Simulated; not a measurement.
## Electronic structure of GdIn in real space

Input

```
crystal:
  lattice:
    - [3.83, 0.0, 0.0]
    - [0.0, 3.83, 0.0]
    - [0.0, 0.0, 3.83]
  atoms:
    - { symbol: Gd, position: [0.0, 0.0, 0.0], spin: 7.0 }
    - { symbol: In, position: [0.5, 0.5, 0.5] }
hamiltonian:
  xc: pbe
  pseudopotentials: { kind: paw }
magnetization:
  spin_polarized: true
kpoints:
  mp_grid: { grid: [7, 7, 7] }
scf:
  occupations: { method: fermi_dirac, width: 0.05 }
output:
  forces: true
  stress: true
  eigenvalues: true
  write_density: true
  write_potential: true
  elf: true
  volumetric_format: npy
```

Command:

```sh
dft run input.yaml --threads 2 --pin off --max-ram 5120MiB --backend cpu --events-out ev --progress --plain --runs-dir out
```

Below, planes, directions and counts refer to the conventional cell (a = 3.83 Å, b = 3.83 Å, c = 3.83 Å, α = 90.00°, β = 90.00°, γ = 90.00°).

Space group Pm-3m; spin-polarised.

Theory: Kohn-Sham DFT of a periodic cell, PBE, built-in PAW.

In a PAW calculation such maps are meaningful between the atoms, not at the nuclei.

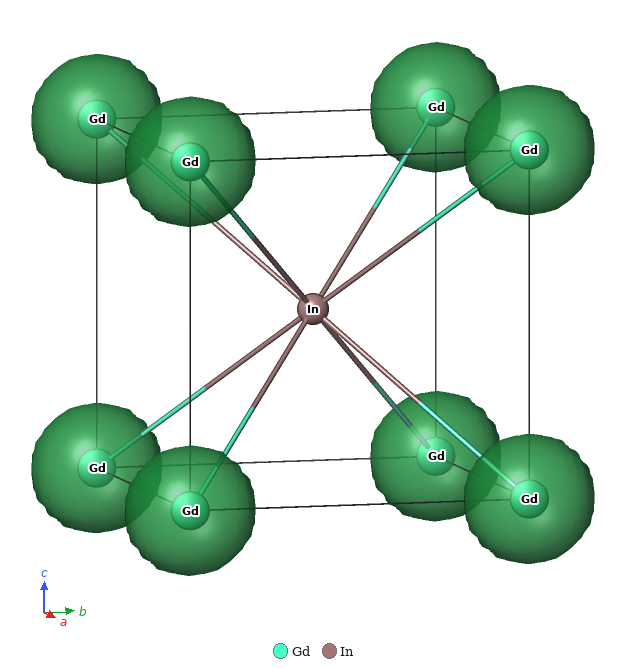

Figure 1. Isosurfaces of the spin density (up minus down) at +1 (green) and −1 e/Å³ (red), seen slightly off an axis. Sticks mark near contacts.

Where is the spin, and how is it ordered?

Answer. The largest spin moments sit on Gd: +7.0 μB in one cell of 2 atoms, with smaller moments on In (up to −0.05 μB): parallel main moments, as the calculation's own cell holds one site of this kind. The cell of the calculation (2 atoms) carries 7.2 μB of net spin moment. Only one sign reaches the isovalue.

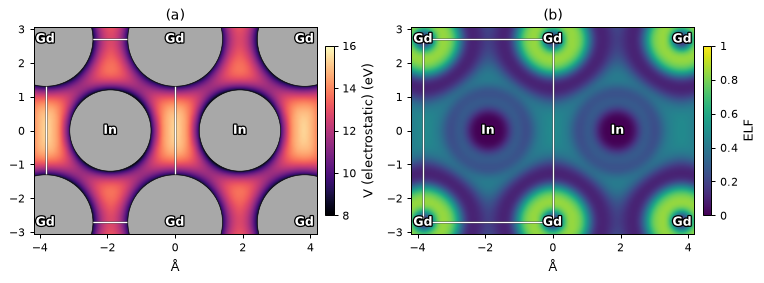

Figure 2. (a) electrostatic potential energy of an electron; (b) electron localisation function on the (11̄0) plane of the conventional cell. Grey discs cover the atomic cores in the potential map.

Describe what can be read from this map.

Answer. Atoms in the plane: Gd and In. Gd–In (3.32 Å): the ELF is about 0.20 at the midpoint and 0.10 at its lowest between the atoms: no shared electron pair shows on this line. The features right at Gd lie inside the PAW spheres, where the map follows smoothed inner orbitals and isn't to be read closely. Outside the cores the potential energy rises away from the atoms and is highest about 1.9 Å from the nearest atoms; its zero is arbitrary.

Metal or insulator at this level of theory?

Answer. It is metallic or semimetallic at this level of theory: no gap opens.

Cost: the PBE single point behind this (2 atoms in its input) took 4.7 s on 2 threads of Intel Xeon at 2.7 GHz, with a peak memory of 0.42 GiB. The host was shared, and the program was a development build.
